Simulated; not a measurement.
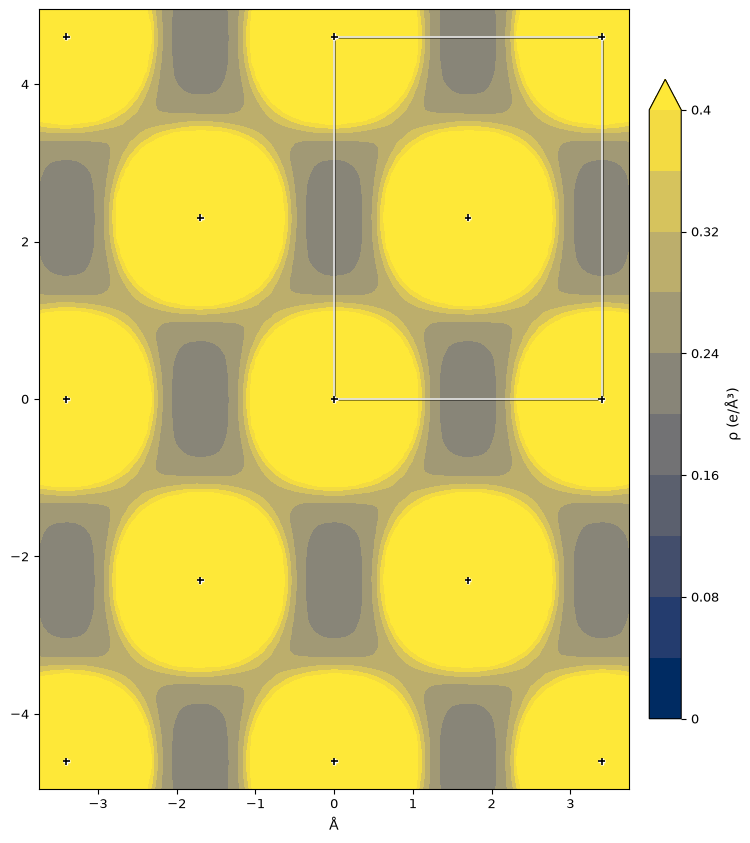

The valence pseudo-density on a plane through atoms (crosses mark nuclei in the plane).

These are results of DFT, PBE, PAW with the program's default frozen-core files, scalar-relativistic, not measurements.

Candidates:
A. Ta, a = 3.25 Å, b = 3.25 Å, c = 3.40 Å, α = 90.00°, β = 90.00°, γ = 90.00°. Space group I4/mmm; computed pressure about 3 GPa in this cell; computed without spin polarisation.
B. TlI, a = 4.20 Å, b = 4.20 Å, c = 4.20 Å, α = 90.00°, β = 90.00°, γ = 90.00°. Space group Pm-3m.
C. Be, a = 2.30 Å, b = 2.30 Å, c = 3.60 Å, α = 90.00°, β = 90.00°, γ = 120.00°. Space group P6₃/mmc; computed pressure about −5 GPa in this cell; the program warned that the cutoff is below the recommended one.

> Which candidate gave the map?

Candidate A: Ta on the (11̄0) plane of the conventional cell, which holds Ta. Ta–Ta (2.86 Å): the density is about 0.31 e/Å³ at the midpoint.

Time and hardware: 3 timed runs behind this took 1.8 to 6.3 s of wall time each, on one thread of AMD EPYC 7R43 (Zen 3). The hosts were shared, so the times are rough. The program was a development build.
